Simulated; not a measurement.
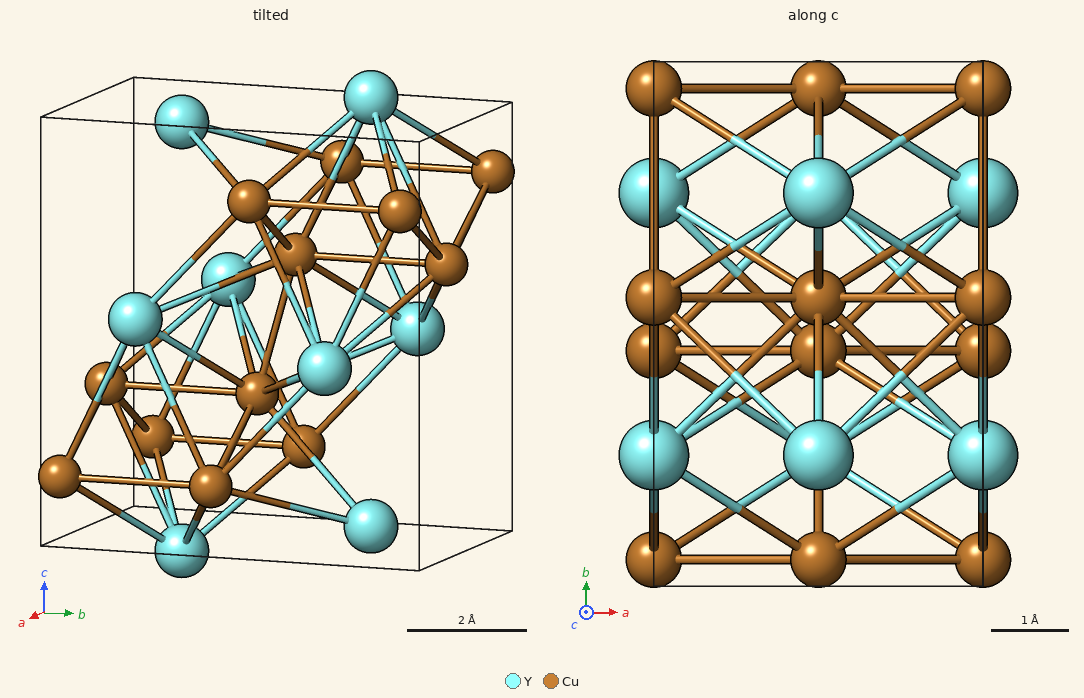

Shown here is a ball-and-stick view of the crystal, taken slightly off an axis and along the c axis. One conventional unit cell is framed, with atoms on its boundary repeated.

YCu₂, space group Imma (No. 74), a = 4.304 Å, b = 6.857 Å, c = 7.341 Å, α = 90.00°, β = 90.00°, γ = 90.00°. The structure was taken from a structure as deposited in the Crystallography Open Database. Earlier steps of the study may have refined or changed the cell and positions. It went into a calculation with the program.

This one geometry was computed with an electronic-structure code (DFT, plane waves, PAW) at three levels of theory: PBE, r2SCAN and PBEsol.

### Which level gives the highest pressure at this volume, and what does that say about its equilibrium volume?

Highest: PBE (0.0 GPa), which points to the largest equilibrium volume. Lowest, with the smallest volume: PBEsol (-4.4 GPa). Levels within 0.5 GPa of each other can't be told apart.

### How does the band gap change with the level of theory?

All levels give a metal.

### Collect the results in a table.

| level | cutoff (eV) | k-mesh of the run's cell | gap (eV) | pressure (GPa) |
| --- | --- | --- | --- | --- |
| PBE | 420 | 10×10×10 | metal | 0.0 |
| r2SCAN | 500 | 10×10×10 | metal | -2.1 |
| PBEsol | 420 | 10×10×10 | metal | -4.4 |

Gaps are taken on the k-mesh, the band path or extra points of each run.

Wall time of the runs with 6 atoms in the input: PBEsol single point, 3.7 min; PBE single point, 4.3 min; r2SCAN single point, 6.8 min. They ran on one thread (processor not recorded). Each time covers all that its run computed. The program was a development build.
